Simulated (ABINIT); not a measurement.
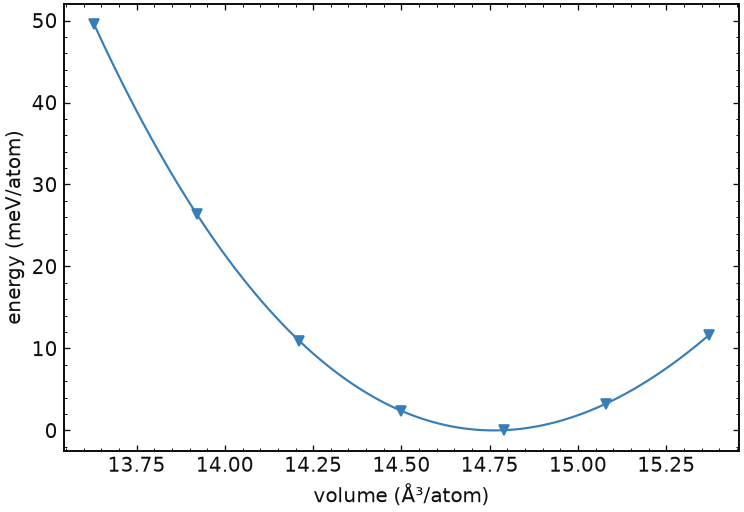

The figure shows the energy against volume for YN, space group Fm-3m (No. 225).

Starting cell:
```cif
data_structure
_symmetry_space_group_name_H-M 'P 1'
_symmetry_Int_Tables_number 1
_cell_length_a 3.4486
_cell_length_b 3.4486
_cell_length_c 3.4486
_cell_angle_alpha 60.000
_cell_angle_beta 60.000
_cell_angle_gamma 60.000
_cell_volume 29.00
loop_
_atom_site_label
_atom_site_type_symbol
_atom_site_fract_x
_atom_site_fract_y
_atom_site_fract_z
_atom_site_occupancy
Y1 Y 0.00000 0.00000 0.00000 1
N1 N 0.50000 0.50000 0.50000 1
```

How it was computed, with ABINIT 10.8.3: plane-wave DFT, no spin polarisation; energies at scaled volumes of the given cell, shape and fractions fixed, counted from the fit's minimum, third-order Birch-Murnaghan fit. Level: PBE.

k mesh 9×9×9; occupations Fermi–Dirac; smearing width 0.05 eV; potentials unnamed-code PAW PBE default generated set, frozen core; wave cutoff 517 eV; program settings ecut fine grid 1034.03 eV.

This calculation gives: equilibrium volume 14.76 Å³/atom and bulk modulus 159 GPa.

Now the level changes from PBE to PBEsol. Predict the effect.

The equilibrium volume falls from 14.76 to 14.32 Å³/atom (−3.0 %) and the bulk modulus rises from 159 to 171 GPa (+7.5 %).

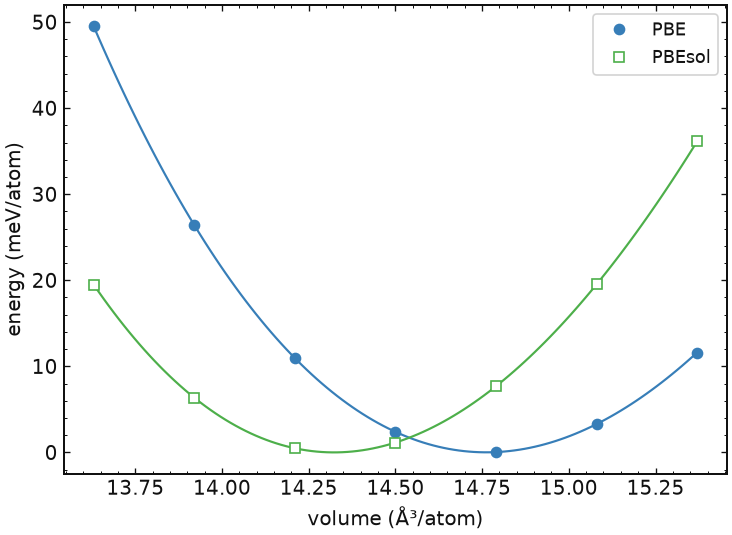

The two results together.

For both, limits of the calculation: pressures at fixed basis lie under the slope of the energies.

V0 and the bulk modulus come from third-order Birch–Murnaghan fits.

Wall times with 2 atoms in the input: PBE equation of state, 2.2 min; PBEsol equation of state, 3.5 min. They ran on one thread of Arm Neoverse V2. Launch command: `abinit run.abi > log 2>&1`. This isn't a like-for-like benchmark. The hosts were shared with other jobs, which can slow a run.
